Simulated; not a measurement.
# Energy of HfS3 along a shift of atoms along one path

System: HfS3 (P2₁/m, 8 atoms in the cell).
Method: DFT PBE+D3(BJ), scalar-relativistic, plane waves, PAW, no spin polarisation.

The 7 runs differ only in the geometry, by a shift of atoms along one path in a fixed cell. The shift s is measured from run 4: S5 moves along the Cartesian direction (1.00, 0.00, 0.00), and Hf1, Hf2, S3, S4, S6, S7 and S8 with it in fixed proportion. The structure derives from a Materials Project entry.

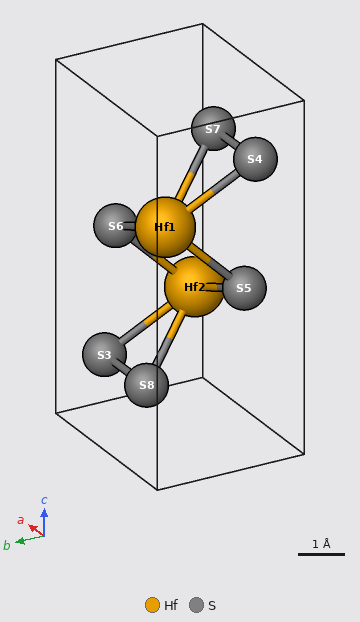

Figure 1. The structure of run 4 (ball-and-stick view of the cell of the calculation, seen at an oblique angle; atoms are numbered from 1 in the order of the input).

### Input of run 4
```yaml
crystal:
  lattice:
    - [5.0547347434, 0.0, 0.0246176575]
    - [0.0, 3.5801242995, 0.0]
    - [-1.1436772745, 0.0, 8.8253586191]
  atoms:
    - { symbol: Hf, position: [0.2831174198, 0.75, 0.6564081089] }
    - { symbol: Hf, position: [0.7168825802, 0.25, 0.3435918911] }
    - { symbol: S, position: [0.8814619826, 0.75, 0.1663225958] }
    - { symbol: S, position: [0.1185380174, 0.25, 0.8336774042] }
    - { symbol: S, position: [0.227991007, 0.25, 0.4453726661] }
    - { symbol: S, position: [0.772008993, 0.75, 0.5546273339] }
    - { symbol: S, position: [0.5323896516, 0.25, 0.8302906725] }
    - { symbol: S, position: [0.4676103484, 0.75, 0.1697093275] }
basis:
  ecutwfc: 420
kpoints:
  mp_grid: { grid: [6, 8, 4] }
hamiltonian:
  xc: pbe
  dispersion: d3bj
scf:
  occupations: { method: gaussian, width: 0.05 }
output:
  forces: true
  stress: true
  eigenvalues: true
```

Command:
```bash
dft run input.yaml --threads 2 --pin off --max-ram 5120MiB --backend cpu --events-out ev --progress --plain --runs-dir out
```

Run 2 differs from it as follows:
```diff
-    - { symbol: Hf, position: [0.2831174198, 0.75, 0.6564081089] }
-    - { symbol: Hf, position: [0.7168825802, 0.25, 0.3435918911] }
-    - { symbol: S, position: [0.8814619826, 0.75, 0.1663225958] }
-    - { symbol: S, position: [0.1185380174, 0.25, 0.8336774042] }
-    - { symbol: S, position: [0.227991007, 0.25, 0.4453726661] }
-    - { symbol: S, position: [0.772008993, 0.75, 0.5546273339] }
-    - { symbol: S, position: [0.5323896516, 0.25, 0.8302906725] }
-    - { symbol: S, position: [0.4676103484, 0.75, 0.1697093275] }
+    - { symbol: Hf, position: [0.2816740917, 0.75, 0.6563934148] }
+    - { symbol: Hf, position: [0.7183259083, 0.25, 0.3436065852] }
+    - { symbol: S, position: [0.8812903865, 0.75, 0.1669639317] }
+    - { symbol: S, position: [0.1187096135, 0.25, 0.8330360683] }
+    - { symbol: S, position: [0.2082182509, 0.25, 0.4454198279] }
+    - { symbol: S, position: [0.7917817491, 0.75, 0.5545801721] }
+    - { symbol: S, position: [0.5328511425, 0.25, 0.831094446] }
+    - { symbol: S, position: [0.4671488575, 0.75, 0.168905554] }
```

### Results, with one run withheld

```csv
run,shift s of S5 (Å),"free energy per atom, from the lowest run given (meV)",pressure (GPa),gap on the mesh (eV),force along the path (eV/Å)
1,−0.1500,67.07,1.22,1.03,5.928
2,−0.1000,?,?,?,?
3,−0.0500,13.02,0.29,1.05,2.800
4,0.0000,0.00,0.06,1.03,1.378
5,0.1000,0.04,0.07,1.04,−1.384
6,0.2000,35.29,0.68,1.05,−4.309
7,0.2500,67.21,1.23,0.99,−5.930
```

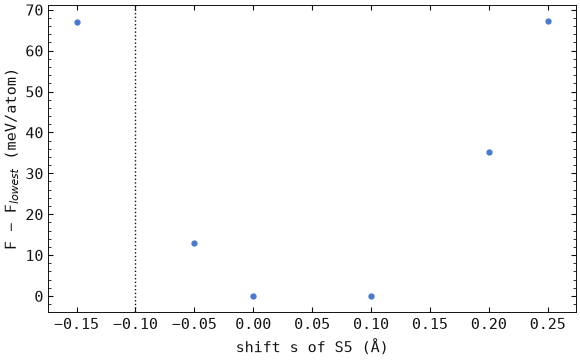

Figure 2. Free energy per atom of the runs given; the dotted line marks run 2.

Estimate the energy of run 2 from the others.

A cubic polynomial in the coordinate, fitted to the 6 runs given, misses them by at most 0.36 meV per atom. With x = s − 0.0583, it reads F = −4.5295 + 29.426 x + 1791.9 x² + 9.4618 x³ (meV per atom). At run 2 it gives 35.68 meV per atom, and the run itself gives 35.17. The slope of the fit gives a force −dF/ds of 4.297 eV/Å along the path (summed over the atoms that move), and the printed forces give 4.304 eV/Å. The fit has its minimum at s = 0.0501 Å. The gap on the mesh lies between 0.99 eV (run 7) and 1.07 eV (run 2); run 2 has 1.07 eV. These are gaps of this functional on this mesh, which can miss the band edges; they aren't the measured gap.

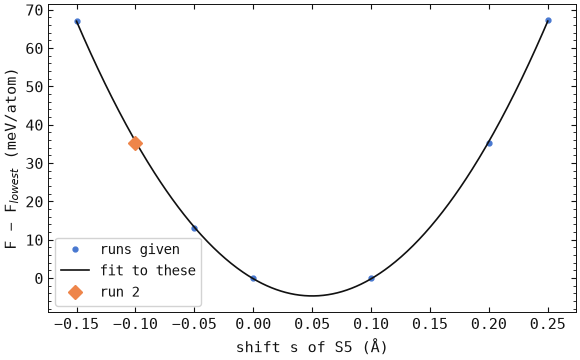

Figure 3. The fit and the withheld run.

### Output, shortened to warnings, some set-up lines, iterations and results (run 2)
```
Basis set: ecut = 420 eV, 3087 PW (Γ), exchange–correlation on 72×48×120 points (8 copies of the dense FFT grid, shifted against one another)
Symmetry: 4 space group operations
k-points: 70 of 192
Initial density: superposition of atomic densities (neutral atoms: chi_scale 0, normalization atom), corrected by the library's trained network
[...]
SCF iter   1: F=—  HF=-36866.989676 eV  |F-HF|=—  |Δ(HF+E_count)|=         —  Δρ=3.61e-3  dr2=3.83e-2  ethr=1.77e-3  ⟨swp⟩=6.1  Hψ=13540  notcnv=0  defer=2
SCF iter   2: F=—  HF=-36866.986816 eV  |F-HF|=—  |Δ(HF+E_count)|=   2.86e-3  Δρ=1.93e-3  dr2=7.05e-3  ethr=4.35e-5  ⟨swp⟩=2.2  Hψ=6562  notcnv=0  defer=201
SCF iter   3: F=—  HF=-36866.988773 eV  |F-HF|=—  |Δ(HF+E_count)|=   1.96e-3  Δρ=5.07e-4  dr2=4.92e-4  ethr=8.01e-6  ⟨swp⟩=2.0  Hψ=4804  notcnv=0  defer=131
SCF iter   4: F=—  HF=-36866.989012 eV  |F-HF|=—  |Δ(HF+E_count)|=   2.39e-4  Δρ=1.88e-4  dr2=6.91e-5  ethr=5.59e-7  ⟨swp⟩=2.0  Hψ=6588  notcnv=0  defer=131
SCF iter   5: F=—  HF=-36866.988964 eV  |F-HF|=—  |Δ(HF+E_count)|=   4.87e-5  Δρ=8.63e-5  dr2=1.50e-5  ethr=7.85e-8  ⟨swp⟩=2.0  Hψ=6588  notcnv=0  defer=131
SCF iter   6: F=—  HF=-36866.989126 eV  |F-HF|=—  |Δ(HF+E_count)|=   1.62e-4  Δρ=2.96e-5  dr2=1.76e-6  ethr=1.71e-8  ⟨swp⟩=2.0  Hψ=5888  notcnv=0  defer=131
SCF iter   7: F=—  HF=-36866.989128 eV  |F-HF|=—  |Δ(HF+E_count)|=   1.87e-6  Δρ=8.59e-6  dr2=2.28e-7  ethr=2.00e-9  ⟨swp⟩=2.0  Hψ=5150  notcnv=0  defer=131
SCF iter   8: F=-36866.989128 eV  HF=-36866.989128 eV  |F-HF|=1.45e-8  |Δ(HF+E_count)|=   1.54e-7  Δρ=2.55e-6  dr2=1.50e-8  ethr=1.14e-10  ⟨swp⟩=7.8  Hψ=14357  notcnv=0
SCF 1 converged in 8 iterations: F = -36866.989128 eV  dr2 = 1.50e-8
SCF converged after 8 iterations
Free energy (F): -36866.989128 eV
Harris-Foulkes:  -36866.989128 eV  (|F-HF|=1.45e-8)
Internal energy: -36866.989128 eV  (E = F + TS)
E sigma→0 (E₀):  -36866.989128 eV
Fermi energy:    10.166429 eV
--- Per-component energies (eV) ---
  E_band       = -335.392998
  E_kinetic    = 1488.662668
  E_local      = -17285.527101  (includes V_loc(G=0)·N_el)
  E_nonlocal   = -2316.162357
  E_hartree    = 8007.532496
  E_xc         = -1184.326396
  E_vxc        = -1059.381705  (∫ρ·V_xc dr)
  E_paw        = -17454.804099  (= ΣΔE_a)
  E_vpaw       = 2821.950198  (= ΣTr[D̂ρ^β])
  E_aug_tail   = 0.000007  (compensation charges beyond the density's cutoff)
  E_ewald      = -8119.537457
  E_disp       = -2.826891  (pairwise vdW)
  E_smearing   = -0.000000  (= −TS)
  E_closure    = -0.000000  (closes the sum)
  Σ components = -36866.989128   (vs F -36866.989128, Δ=0.00e0)
--- Forces (eV/Å), atoms counted from 1 ---
  atom   1  Hf     0.87745312     0.00000000     0.05730042
  atom   2  Hf    -0.87745312    -0.00000000    -0.05730042
  atom   3  S      0.03900332    -0.00000000    -0.12164122
  atom   4  S     -0.03900332     0.00000000     0.12164122
  atom   5  S      2.07010602     0.00000000     0.14732723
  atom   6  S     -2.07010602     0.00000000    -0.14732723
  atom   7  S     -0.02296217    -0.00000000    -0.13847643
  atom   8  S      0.02296217     0.00000000     0.13847643
  max |Σ_I F_I| component: 4.48e-16 eV/Å
--- Stress (GPa, compression-positive) ---
        1.878571       0.000000       0.059321
        0.000000       0.162210      -0.000000
        0.059321      -0.000000      -0.029752
  P = ⅓ Tr σ = 0.6703 GPa (6.703 kbar)
```

Notes: Spin–orbit coupling is left out, which matters for Hf.

Cost: 7 timed runs behind this (PBE+D3(BJ) single point; inputs of 8 atoms) needed 15 to 19 s of wall time each (median 18 s), on 2 threads of Intel Xeon Platinum 8375C (Ice Lake). The hosts were shared with other jobs. The program was a development build.
